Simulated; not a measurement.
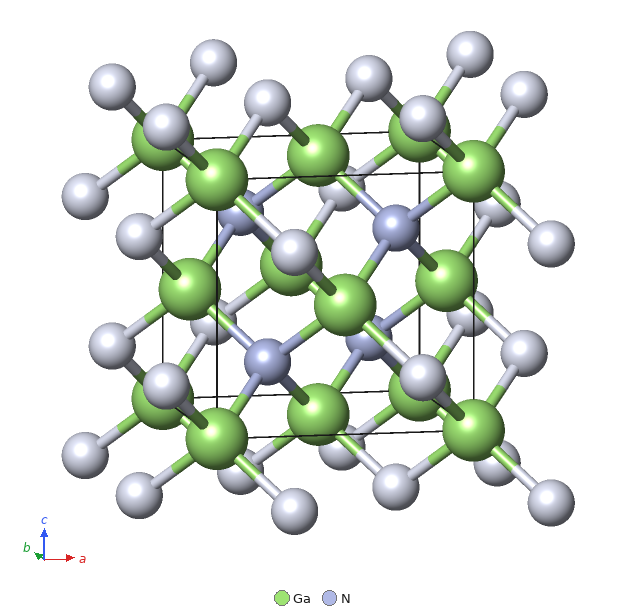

Shown here is a ball-and-stick view of the crystal, taken slightly off an axis. The frame is the conventional unit cell; atoms at its boundary are shown with their periodic copies. Atoms outside the box are added where they are bonded to one inside, in fainter colours.

GaN, zinc blende (sphalerite type), space group F-43m (No. 216), a = 4.498 Å, b = 4.498 Å, c = 4.498 Å, α = 90.00°, β = 90.00°, γ = 90.00°. Provenance: a structure listed in the Materials Project. Earlier steps of the study may have refined or changed the cell and positions. It went into a calculation with the program.

This one geometry was computed with an electronic-structure code (DFT, plane waves, PAW) at six levels of theory: dielectric-dependent PBE0 (fraction 1/eps_inf of PBE), PBE, LDA, r2SCAN, PBE with spin-orbit coupling and PBE0. It was relaxed beforehand with r2SCAN.

> Which level gives the highest pressure at this volume, and what does that say about its equilibrium volume?

Highest: PBE (6.2 GPa) and PBE with spin-orbit coupling (6.2 GPa), which points to the largest equilibrium volume. Lowest, with the smallest volume: LDA (-5.4 GPa). Levels within 0.5 GPa of each other can't be told apart.

> How does the band gap change with the level of theory?

PBE with spin-orbit coupling: a gap of 1.75 eV, direct; PBE: a gap of 1.76 eV, direct; LDA: a gap of 1.77 eV, direct; r2SCAN: a gap of 2.17 eV, direct; dielectric-dependent PBE0 (fraction 1/eps_inf of PBE): a gap of 3.05 eV, direct; PBE0: a gap of 3.70 eV, direct.

> Collect the results in a table.

| level | cutoff (eV) | k-mesh of the run's cell | gap (eV) | pressure (GPa) |
| --- | --- | --- | --- | --- |
| dielectric-dependent PBE0 (fraction 1/eps_inf of PBE) | 420 | 6×6×6 | 3.05 | 1.8 |
| PBE | 420 | 10×10×10 | 1.76 | 6.2 |
| LDA | 420 | 10×10×10 | 1.77 | -5.4 |
| r2SCAN | 500 | 10×10×10 | 2.17 | 0.0 |
| PBE with spin-orbit coupling | 420 | 10×10×10 | 1.75 | 6.2 |
| PBE0 | 420 | 6×6×6 | 3.70 | -0.2 |

Gaps are taken on the k-mesh, the band path or extra points of each run.

Run times: 6 timed runs behind this (inputs of 2 atoms) needed 1.3 to 28 s of wall time each (median 3.1 s), on 2 threads of Arm Neoverse V2. For example: PBE band structure, 1.3 s; LDA single point, 1.5 s; r2SCAN single point, 2.1 s; PBE0 single point, 22 s. Launch command: `dft run input.yaml --threads 2 --pin off --max-ram 2211MiB --backend cpu --events-out ev --progress --plain --runs-dir out`. The times give a sense of scale, and aren't a controlled comparison. The hosts were shared with other jobs. The program was a development build.
